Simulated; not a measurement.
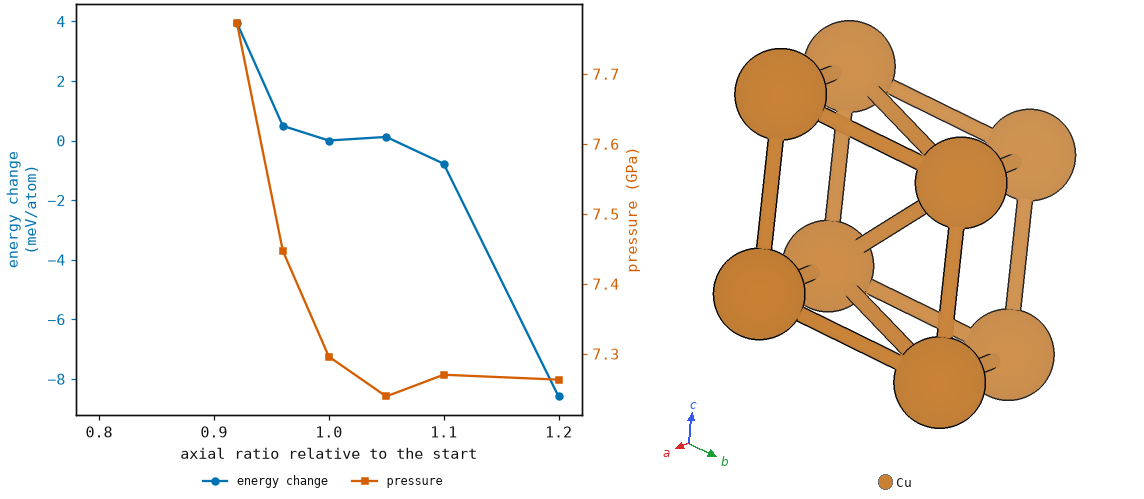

The plot gives the computed energy change and pressure against relative axial ratio for Cu, space group I4/mmm (No. 139). The cell is drawn beside the plot.

Structure:
```xyz
1
Lattice="-1.4428 1.4428 1.3761 1.4428 -1.4428 1.3761 1.4428 1.4428 -1.3761" Properties=species:S:1:pos:R:3 pbc="T T T"
Cu    0.0000    0.0000    0.0000
```

Calculation: deformation of a crystal at fixed volume, lengths along the axis scaled against those across it, fractional coordinates fixed, by plane-wave density functional theory with PAW datasets, free energies less that of the undisturbed cell, pressure positive in compression; scalar-relativistic. Level: PBE, no spin polarisation.

| setting | value |
| --- | --- |
| wave cutoff | 420 eV |
| k mesh | 26×26×26 |
| occupations | Gaussian |
| smearing width | 0.15 eV |
| k shift | (0, 0, 0) (mesh steps) |
| start | as given |
| path | tetragonal |
| axis direction | (0, 0, 1) (Cartesian unit vector) |

The points at relative axial ratio 0.80 and 0.85 are left out of the plot. What values does the calculation give there?

```json
{"axial ratio relative to the start": "0.80", "energy change (meV/atom)": "74.77", "pressure (GPa)": "11.538"}
{"axial ratio relative to the start": "0.85", "energy change (meV/atom)": "28.63", "pressure (GPa)": "9.318"}
```

Keep in mind: reference crystal is not relaxed; the atomic fractions, and in a volume scan the shape, are frozen while scaling, which makes layered, chain and framework solids too stiff.

Cost: 8 of the runs behind this (PBE single point) needed 14 to 15 s of wall time each (median 14 s), on one thread (processor not recorded). Launch command: `dft run input.yaml --threads 1 --pin off --max-ram 1228MiB --backend cpu --events-out ev --progress --plain --runs-dir out`. The program was a development build.
